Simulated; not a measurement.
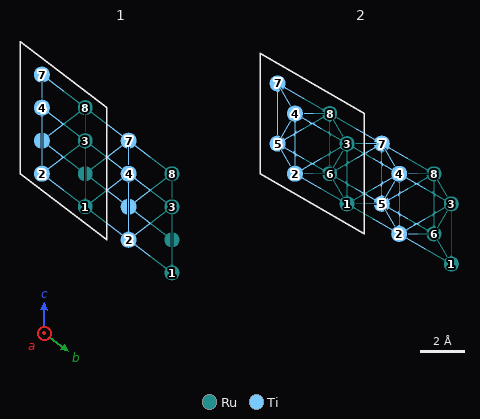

Two geometries of a crystal of TiRu (set up in Pmmn), drawn at one scale. One is the start of a relaxation, the other its converged end. The picture is a ball-and-stick view of the cell of the calculation, repeated 1 × 2 × 1 with one cell outlined, seen along the a axis.

Computed with DFT PBEsol, scalar-relativistic, plane waves, PAW. Settings: plane-wave cutoff 420 eV; k-point mesh 8 × 6 × 6; occupations gaussian; smearing width 0.1 eV; no spin polarisation; cell and atoms relaxed; force threshold 0.015 eV/Å; at most 60 steps.

**Which one is relaxed?**

Structure 1 is the relaxed one. Case: 4 of 8 Ru sites taken by Ti, cell and atoms relaxed. The largest moves relative to the cell, 0.34 Å, are those of 8 atoms (Ru1, Ti2, Ru3, Ti4 and others). Ti5 goes along [0 2 1]. By element the largest moves are Ti 0.34 Å, Ru 0.34 Å. The volume changes by −4.3 %, with a 4.420 → 4.632 Å (+4.8 %), b 5.591 → 5.063 Å (−9.4 %), c 5.591 → 6.139 Å (+9.8 %), α 120.0° → 127.3°. Some distances before and after: Ru1–Ti5 2.737 → 3.069 Å, Ti2–Ti4 2.795 → 3.069 Å, Ru1–Ru3 2.795 → 3.069 Å, Ru1–Ti2 2.795 → 2.532 Å. The space group (tolerance 0.01 Å) goes from Pmmn (No. 59) to Cmmm (No. 65). The energy falls by 316 meV per atom in 11 accepted moves (13 points after the start). Largest force component: 0.53 eV/Å at the start, 0.00089 eV/Å at the end. Pressure: −6.89 GPa at the start and −0.01 GPa at the end. The SCF was repeated twice at an unchanged geometry on a basis and grid sized afresh for the cell, which shifted the energy by 0.7 meV per atom at most. Cost: 6.4 min on 1 thread of Intel(R) Xeon(R) Platinum 8488C (Sapphire Rapids) (shared host), peak memory 0.73 GiB.
